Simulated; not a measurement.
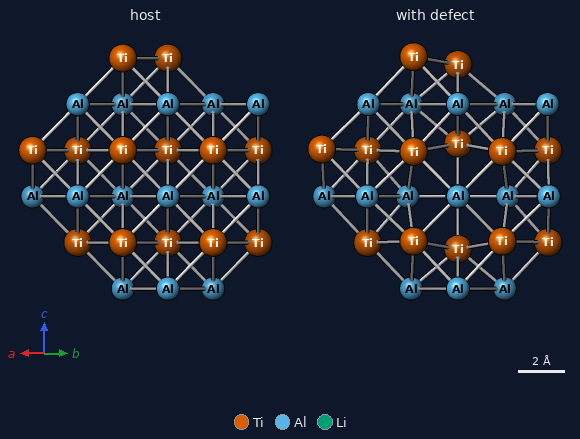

Left: perfect TiAl. Right: the same region with one point defect, after relaxing the atoms in a supercell of 32 sites. The picture is a ball-and-stick view of the atoms within 6.0 Å of one point, in a slice 4.2 Å thick across the line of sight, seen along [110].

Method: DFT PBE, scalar-relativistic, plane waves, PAW. Settings: plane-wave cutoff 420 eV; k-point mesh 4 × 4 × 4; occupations gaussian; smearing width 0.1 eV; no spin polarisation. The cell is small and the k-mesh coarse, so the numbers are rough. The axes drawn are those of the host's conventional cell.

### What kind of defect was made?

An extra lithium atom is put between the host's atoms (an interstitial).

The charge state of the cell is 0.

### How does the lattice respond?

The Li atom starts with 2 Ti at 1.74 Å, 2 Al at 1.74 Å around its place and ends with 4 Al at 2.21 to 2.22 Å, 2 Ti at 2.33 to 2.34 Å. Of the host's atoms, a titanium atom moves furthest from its site, by 0.30 Å. The Li atom itself moves about 1.69 Å from where it was put, the exact value depending on how a shift of the host is counted.

Wall-clock times, where recorded: PBE single point (32 atoms), 26 s on 4 threads of Arm Neoverse V1; PBE relaxation (33 atoms), 10 min on 4 threads of Intel Xeon 6975P-C (Granite Rapids). Each time covers all that its run computed. The machines were shared, and the program was a development build.
